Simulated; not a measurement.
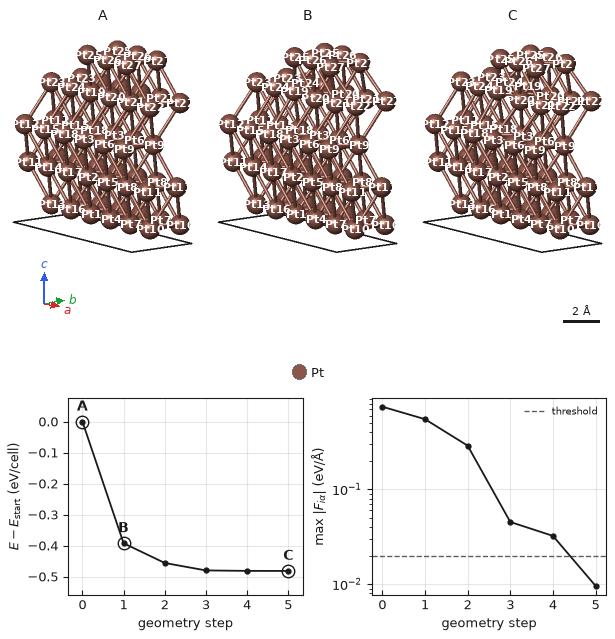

Frames of a constrained relaxation of a slab of composition Pt (cut from the Fm-3m phase), marked on the history of the run. The picture is a ball-and-stick view of the 1 × 2 repeat of the cell, outlined in the plane, without the vacuum (origin shifted), seen slightly off an axis.

Case: stripe over 3 of 6 cells, two steps. 12 atoms are held fixed.

Computed with DFT PBE, scalar-relativistic, plane waves, PAW.

Input
```yaml
crystal:
  lattice:
    - [16.8437670129, 0.0, 0.0]
    - [-1.4036472511, 2.4311883548, 0.0]
    - [0.0, 0.0, 21.1685854506]
  atoms:
    - { symbol: Pt, position: [0.0, 0.0, 0.0708597182] }
    - { symbol: Pt, position: [0.0555555556, 0.6666666667, 0.1791402818] }
    - { symbol: Pt, position: [0.1111111111, 0.3333333333, 0.2874208454] }
    - { symbol: Pt, position: [0.1666666667, 1.0, 0.0708597182] }
    - { symbol: Pt, position: [0.2222222222, 0.6666666667, 0.1791402818] }
    - { symbol: Pt, position: [0.2777777778, 0.3333333333, 0.2874208454] }
    - { symbol: Pt, position: [0.3333333333, 1.0, 0.0708597182] }
    - { symbol: Pt, position: [0.3888888889, 0.6666666667, 0.1791402818] }
    - { symbol: Pt, position: [0.4444444444, 0.3333333333, 0.2874208454] }
    - { symbol: Pt, position: [0.5, 0.0, 0.0708597182] }
    - { symbol: Pt, position: [0.5555555556, 0.6666666667, 0.1791402818] }
    - { symbol: Pt, position: [0.6111111111, 0.3333333333, 0.2874208454] }
    - { symbol: Pt, position: [0.6666666667, 1.0, 0.0708597182] }
    - { symbol: Pt, position: [0.7222222222, 0.6666666667, 0.1791402818] }
    - { symbol: Pt, position: [0.7777777778, 0.3333333333, 0.2874208454] }
    - { symbol: Pt, position: [0.8333333333, 0.0, 0.0708597182] }
    - { symbol: Pt, position: [0.8888888889, 0.6666666667, 0.1791402818] }
    - { symbol: Pt, position: [0.9444444444, 0.3333333333, 0.2874208454] }
    - { symbol: Pt, position: [0.0, 0.0, 0.3957014089] }
    - { symbol: Pt, position: [0.1666666667, 0.0, 0.3957014089] }
    - { symbol: Pt, position: [0.3333333333, 0.0, 0.3957014089] }
    - { symbol: Pt, position: [0.5, 0.0, 0.3957014089] }
    - { symbol: Pt, position: [0.6666666667, 0.0, 0.3957014089] }
    - { symbol: Pt, position: [0.8333333333, 0.0, 0.3957014089] }
    - { symbol: Pt, position: [0.0555555556, 0.6666666667, 0.5039819725] }
    - { symbol: Pt, position: [0.2222222222, 0.6666666667, 0.5039819725] }
    - { symbol: Pt, position: [0.3888888889, 0.6666666667, 0.5039819725] }
basis:
  ecutwfc: 420
kpoints:
  mp_grid: { grid: [2, 12, 1] }
hamiltonian:
  xc: pbe
scf:
  occupations: { method: gaussian, width: 0.1 }
output:
  forces: true
  eigenvalues: true
  populations: true
  write_density: true
  write_potential: true
  elf: true
  volumetric_format: npy
relax:
  adjacent_minimum: "off"
  f_tol: 0.02
  max_steps: 45
  constraints: [{ sites: [0, 1, 3, 4, 6, 7, 9, 10, 12, 13, 15, 16] }]
efield:
  axis: 3
  dipole_correction: true
  ramp_width: 0.04
```

Command:
```bash
dft run input.yaml --threads 4 --pin off --max-ram 11264MiB --backend cpu --events-out ev --progress --plain --runs-dir out
```

Question: What happens along the run?

Answer: The energy falls by 0.482 eV per cell of the calculation in 5 geometry steps. The largest force component left free by the constraints goes from 0.75 to 0.0096 eV/Å. The largest move is that of Pt25, 0.30 Å at 43° to the normal (−c side). The cell doesn't change. Some distances before and after: Pt19–Pt20 2.807 → 3.008 Å, Pt3–Pt19 2.807 → 3.003 Å, Pt20–Pt25 2.807 → 2.647 Å, Pt22–Pt27 2.807 → 2.673 Å. Cost: 14 min on 4 threads of Arm Neoverse V1, on a shared host, peak memory 5.3 GiB. From step 0 to 1: Pt25 moves most (0.19 Å), energy −0.392 eV per cell of the calculation. From step 1 to 5: Pt19 moves most (0.12 Å), energy −89.3 meV per cell of the calculation.
